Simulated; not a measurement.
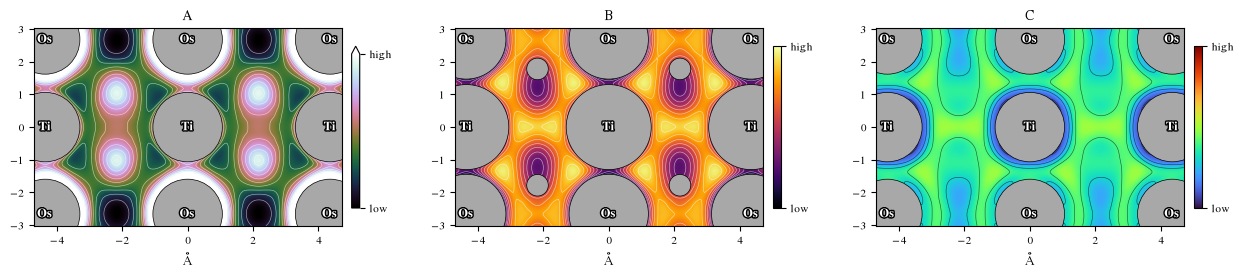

TiOs: 3 fields on the (010) plane of the conventional cell, with unlabelled colour scales. Grey discs cover the atomic cores.

Space group R3m; changed on purpose from its base cell (all Ti atoms moved +0.013 Å, as atom 1 towards its neighbour atom 2 (Os) at 2.667 A); computed without spin polarisation.

Level of theory: DFT r2SCAN, scalar-relativistic, plane waves, PAW.

```
Ti Os
1.0
     3.08000   -3.08000    0.00000
     0.00000    3.08000   -3.08000
     3.08000    3.08000    3.08000
Ti Os
3 3
Cartesian
  1.5328 1.5328 -1.5472
  1.5328 1.5328 1.5328
  4.6128 1.5328 1.5328
  0.0000 0.0000 0.0000
  3.0800 0.0000 0.0000
  3.0800 3.0800 0.0000
```

**Which field does each panel show? The fields are: electron localisation function, electrostatic potential energy of an electron and valence pseudo-density.**

Panel A: valence pseudo-density. Panel B: electrostatic potential energy of an electron (low next to the atoms, rising into the space between them). Panel C: electron localisation function. From the grid: Ti–Os (2.65 Å): the density is about 0.39 e/Å³ at the midpoint, with its minimum of 0.35 e/Å³ about 1.2 Å from Ti; the ELF is about 0.35 at the midpoint.

Cost: the r2SCAN single point behind this (2 atoms in its input) took 63 s on one thread of Arm Neoverse V1, with a peak memory of 0.6 GiB. Launch command: `dft run input.yaml --threads 1 --pin off --max-ram 2560MiB --backend cpu --events-out ev --progress --plain --runs-dir out`. The host was shared, and the program was a development build.
